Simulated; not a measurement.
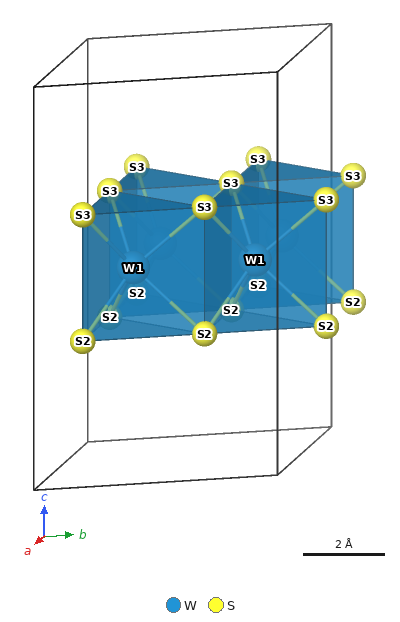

Fig. 1: The input geometry of the first run (polyhedral view of the 2 × 2 repeat of the cell, with the vacuum cut short, seen slightly off an axis; polyhedra are completed across the faces of the cell; atoms are numbered from 1 in the order of the input).

## Two runs on WS2

System: WS2 (Amm2, 3 atoms in the cell).
Method of the first run: DFT PBEsol+D3(BJ), scalar-relativistic, plane waves, PAW, PAW set soft_1, no spin polarisation.

The structure derives from a Materials Project entry. Text and figures count atoms from 1; the logs count them from 0 in places.

**Input file, the first run**
```yaml
crystal:
  lattice:
    - [3.1761078243, 0.0, 0.0]
    - [-1.5880539122, 2.750590061, 0.0]
    - [0.0, 0.0, 17.2203925926]
  atoms:
    - { symbol: W, position: [0.3346225338, 0.6692450676, 0.0] }
    - { symbol: S, position: [0.6629703689, 0.3259407377, 0.9071511715] }
    - { symbol: S, position: [0.6629703689, 0.3259407377, 0.0928488285] }
basis:
  ecutwfc: 420
kpoints:
  mp_grid: { grid: [12, 12, 2] }
hamiltonian:
  xc: pbesol
  pseudopotentials: { kind: paw, paw: { folder: soft_1 } }
  dispersion: d3bj
scf:
  occupations: { method: gaussian, width: 0.05 }
output:
  forces: true
  stress: true
  eigenvalues: true
```

Command:
```bash
dft run input.yaml --threads 1 --pin off --max-ram 2048MiB --backend cpu --events-out ev --progress --plain --runs-dir out
```

Hardware: 1 thread of AMD EPYC (Zen 5), 64 GiB of memory available, shared host.

**Output, shortened to warnings, some set-up lines, iterations and results (the first run)**
```
Warning: [file] the record states the generating functional pbe (its physics header spells it `PBE`), which answers neither for hamiltonian.xc's functional nor for the pbesol family's — results may be inconsistent (PPs are generated against a specific XC)
Warning: [file] the record states the generating functional pbe (its physics header spells it `PBE`), which answers neither for hamiltonian.xc's functional nor for the pbesol family's — results may be inconsistent (PPs are generated against a specific XC)
Basis set: ecut = 420 eV, 2949 PW (Γ), exchange–correlation on 48×48×240 points (8 copies of the dense FFT grid, shifted against one another)
Symmetry: 4 space group operations
k-points: 86 of 288 (time reversal used)
Initial density: superposition of atomic densities (neutral atoms: chi_scale 0, normalization atom)
[...]
SCF iter   1: F=—  HF=-12031.179658 eV  |F-HF|=—  |Δ(HF+E_count)|=         —  Δρ=2.72e-2  dr2=1.28e0  ethr=3.10e-3  ⟨swp⟩=10.9  Hψ=11777  notcnv=0
SCF iter   2: F=—  HF=-12030.786808 eV  |F-HF|=—  |Δ(HF+E_count)|=   3.93e-1  Δρ=1.14e-2  dr2=1.73e-1  ethr=3.10e-3  ⟨swp⟩=3.9  Hψ=4214  notcnv=0
SCF iter   3: F=—  HF=-12030.797202 eV  |F-HF|=—  |Δ(HF+E_count)|=   1.04e-2  Δρ=8.70e-3  dr2=3.07e-1  ethr=6.65e-4  ⟨swp⟩=3.1  Hψ=2896  notcnv=0
SCF iter   4: F=—  HF=-12030.755242 eV  |F-HF|=—  |Δ(HF+E_count)|=   4.20e-2  Δρ=4.34e-3  dr2=3.51e-2  ethr=6.65e-4  ⟨swp⟩=3.2  Hψ=3040  notcnv=0
SCF iter   5: F=—  HF=-12030.749156 eV  |F-HF|=—  |Δ(HF+E_count)|=   6.09e-3  Δρ=9.39e-4  dr2=1.24e-3  ethr=1.35e-4  ⟨swp⟩=2.3  Hψ=2093  notcnv=0
SCF iter   6: F=—  HF=-12030.748964 eV  |F-HF|=—  |Δ(HF+E_count)|=   1.92e-4  Δρ=1.15e-4  dr2=1.42e-5  ethr=4.76e-6  ⟨swp⟩=2.2  Hψ=2245  notcnv=0
SCF iter   7: F=—  HF=-12030.748923 eV  |F-HF|=—  |Δ(HF+E_count)|=   4.06e-5  Δρ=2.94e-5  dr2=5.94e-7  ethr=5.47e-8  ⟨swp⟩=3.1  Hψ=2953  notcnv=0
SCF iter   8: F=-12030.748923 eV  HF=-12030.748923 eV  |F-HF|=1.57e-8  |Δ(HF+E_count)|=   3.62e-8  Δρ=5.14e-6  dr2=3.24e-8  ethr=3.85e-10  ⟨swp⟩=9.2  Hψ=8622  notcnv=0
SCF 1 converged in 8 iterations: F = -12030.748923 eV  dr2 = 3.24e-8
SCF converged after 8 iterations
Free energy (F): -12030.748923 eV
Harris-Foulkes:  -12030.748923 eV  (|F-HF|=1.57e-8)
Internal energy: -12030.748923 eV  (E = F + TS)
E sigma→0 (E₀):  -12030.748923 eV
Fermi energy:    1.126972 eV
--- Per-component energies (eV) ---
  E_band       = -468.038072
  E_kinetic    = 631.223574
  E_local      = -12571.293116  (includes V_loc(G=0)·N_el)
  E_nonlocal   = 46.664167
  E_hartree    = 6002.057747
  E_xc         = -441.346266
  E_vxc        = -395.547279  (∫ρ·V_xc dr)
  E_paw        = -9635.422634  (= ΣΔE_a)
  E_vpaw       = -183.198437  (= ΣTr[D̂ρ^β])
  E_aug_tail   = 0.000155  (compensation charges beyond the density's cutoff)
  E_ewald      = 3937.753097
  E_disp       = -0.731404  (pairwise vdW)
  E_core_change = 0.345757  (= ΣΔE_core)
  E_smearing   = -0.000000  (= −TS)
  E_closure    = 0.000000  (closes the sum)
  Σ components = -12030.748923   (vs F -12030.748923, Δ=0.00e0)
--- Forces (eV/Å), atoms counted from 1 ---
  atom   1  W      0.00000000    -0.53794498    -0.00000000
  atom   2  S     -0.00000000     0.26897446     0.86582330
  atom   3  S     -0.00000000     0.26897446    -0.86582330
  max |Σ_I F_I| component: 3.94e-6 eV/Å
--- Stress (GPa, compression-positive) ---
       -2.915612      -0.000000      -0.000000
       -0.000000      -2.610127      -0.000000
       -0.000000      -0.000000      -2.963152
  P = ⅓ Tr σ = -2.8296 GPa (-28.296 kbar)
```

For the second run the input was changed thus:
```diff
-basis:
-  ecutwfc: 420
+  hubbard: { sites: [{ species: W, l: d, u_eff: 6.0 }], double_counting: fll }
```

What does this change do to the results?

The total energies belong to different models, so their difference says nothing on which is more stable or more accurate. The gap on the mesh goes from 1.86 to 1.46 eV. The pressure goes from −2.83 to −2.59 GPa. The largest force goes from 0.907 to 0.877 eV/Å. The SCF takes 11 iterations against 8. On the same kind of shared host the second run took about 1.5 times as long.

**Output, shortened to warnings, some set-up lines, iterations and results (the second run)**
```
Warning: [file] the record states the generating functional pbe (its physics header spells it `PBE`), which answers neither for hamiltonian.xc's functional nor for the pbesol family's — results may be inconsistent (PPs are generated against a specific XC)
Warning: [file] the record states the generating functional pbe (its physics header spells it `PBE`), which answers neither for hamiltonian.xc's functional nor for the pbesol family's — results may be inconsistent (PPs are generated against a specific XC)
Basis set: ecut = 420 eV, 2949 PW (Γ), exchange–correlation on 48×48×240 points (8 copies of the dense FFT grid, shifted against one another)
Symmetry: 4 space group operations
k-points: 86 of 288 (time reversal used)
Initial density: superposition of atomic densities (neutral atoms: chi_scale 0, normalization atom)
[...]
SCF iter   1: F=—  HF=-12023.602263 eV  |F-HF|=—  |Δ(HF+E_count)|=         —  Δρ=3.22e-2  dr2=1.91e0  ethr=3.10e-3  ⟨swp⟩=11.0  Hψ=11898  notcnv=0
SCF iter   2: F=—  HF=-12023.509903 eV  |F-HF|=—  |Δ(HF+E_count)|=   9.24e-2  Δρ=2.25e-2  dr2=2.09e0  ethr=3.10e-3  ⟨swp⟩=3.7  Hψ=4589  notcnv=0
SCF iter   3: F=—  HF=-12023.362062 eV  |F-HF|=—  |Δ(HF+E_count)|=   1.48e-1  Δρ=1.29e-2  dr2=6.74e-1  ethr=3.10e-3  ⟨swp⟩=4.0  Hψ=3755  notcnv=0
SCF iter   4: F=—  HF=-12023.292177 eV  |F-HF|=—  |Δ(HF+E_count)|=   6.99e-2  Δρ=4.70e-3  dr2=1.97e-2  ethr=2.59e-3  ⟨swp⟩=2.5  Hψ=2156  notcnv=0
SCF iter   5: F=—  HF=-12023.318992 eV  |F-HF|=—  |Δ(HF+E_count)|=   2.68e-2  Δρ=1.32e-3  dr2=1.39e-3  ethr=7.58e-5  ⟨swp⟩=2.2  Hψ=2844  notcnv=0
SCF iter   6: F=—  HF=-12023.323906 eV  |F-HF|=—  |Δ(HF+E_count)|=   4.91e-3  Δρ=7.61e-4  dr2=1.96e-3  ethr=5.34e-6  ⟨swp⟩=3.2  Hψ=3229  notcnv=0
SCF iter   7: F=—  HF=-12023.324161 eV  |F-HF|=—  |Δ(HF+E_count)|=   2.54e-4  Δρ=3.92e-4  dr2=7.45e-4  ethr=5.34e-6  ⟨swp⟩=1.4  Hψ=1561  notcnv=0
SCF iter   8: F=—  HF=-12023.324115 eV  |F-HF|=—  |Δ(HF+E_count)|=   4.55e-5  Δρ=8.68e-5  dr2=3.64e-5  ethr=2.87e-6  ⟨swp⟩=2.1  Hψ=2042  notcnv=0
SCF iter   9: F=—  HF=-12023.324064 eV  |F-HF|=—  |Δ(HF+E_count)|=   5.11e-5  Δρ=3.16e-5  dr2=5.28e-6  ethr=1.40e-7  ⟨swp⟩=2.2  Hψ=2134  notcnv=0
SCF iter  10: F=—  HF=-12023.324064 eV  |F-HF|=—  |Δ(HF+E_count)|=   5.35e-8  Δρ=1.10e-5  dr2=3.34e-7  ethr=2.03e-8  ⟨swp⟩=2.2  Hψ=2207  notcnv=0
SCF iter  11: F=-12023.324064 eV  HF=-12023.324064 eV  |F-HF|=3.37e-8  |Δ(HF+E_count)|=   7.07e-8  Δρ=3.85e-6  dr2=4.28e-8  ethr=3.85e-10  ⟨swp⟩=7.9  Hψ=8067  notcnv=0
SCF 1 converged in 11 iterations: F = -12023.324064 eV  dr2 = 4.28e-8
SCF converged after 11 iterations
Free energy (F): -12023.324064 eV
Harris-Foulkes:  -12023.324064 eV  (|F-HF|=3.37e-8)
Internal energy: -12023.324064 eV  (E = F + TS)
E sigma→0 (E₀):  -12023.324064 eV
Fermi energy:    0.835891 eV
--- Per-component energies (eV) ---
  E_band       = -469.172910
  E_kinetic    = 631.288745
  E_local      = -12570.120700  (includes V_loc(G=0)·N_el)
  E_nonlocal   = 46.741203
  E_hartree    = 6000.832887
  E_xc         = -441.395600
  E_vxc        = -395.605328  (∫ρ·V_xc dr)
  E_hubbard    = 7.376331  (on-site DFT+U / exact-exchange correction)
  E_vhub       = 0.020371  (the Hubbard potential's part of the band-sum identity)
  E_paw        = -9635.414535  (= ΣΔE_a)
  E_vpaw       = -183.179541  (= ΣTr[D̂ρ^β])
  E_aug_tail   = 0.000155  (compensation charges beyond the density's cutoff)
  E_ewald      = 3937.753097
  E_disp       = -0.731404  (pairwise vdW)
  E_core_change = 0.345757  (= ΣΔE_core)
  E_smearing   = -0.000000  (= −TS)
  E_closure    = -0.000000  (closes the sum)
  Σ components = -12023.324064   (vs F -12023.324064, Δ=0.00e0)
--- Forces (eV/Å), atoms counted from 1 ---
  atom   1  W      0.00000000    -0.49528369    -0.00000000
  atom   2  S     -0.00000000     0.24760855     0.84082716
  atom   3  S     -0.00000000     0.24760855    -0.84082716
  max |Σ_I F_I| component: 6.66e-5 eV/Å
--- Stress (GPa, compression-positive) ---
       -2.560991      -0.000000      -0.000000
       -0.000000      -2.327563      -0.000000
       -0.000000      -0.000000      -2.878057
  P = ⅓ Tr σ = -2.5889 GPa (-25.889 kbar)
Occupation matrices written to [file]
```

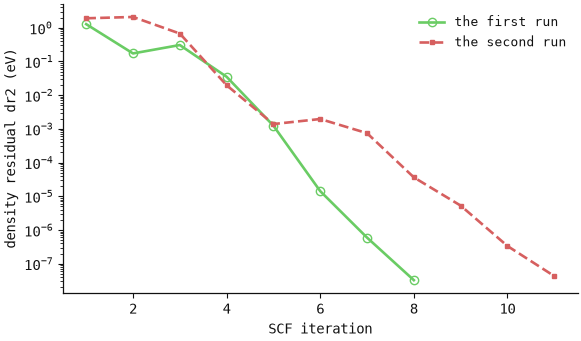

Fig. 2: Convergence of the two runs: density residual dr2 against the SCF iteration. The first run takes 8 iterations in all, and the second run takes 11.

**The two runs side by side**

| quantity | the first run | the second run |
| --- | --- | --- |
| outcome | converged | converged |
| free energy per atom (eV) | −4010.2496 | −4007.7747 |
| gap on the mesh (eV) | 1.86 | 1.46 |
| pressure (GPa) | −2.83 | −2.59 |
| largest force (eV/Å) | 0.907 | 0.877 |
| SCF iterations | 8 | 11 |
| irreducible k-points | 86 | 86 |
| plane waves at Γ | 2949 | 2949 |
| wall time (shared host) | 6.5 s | 9.7 s |

For both runs: Warnings: the PAW datasets were made with another functional. Spin–orbit coupling is left out, which matters for W.
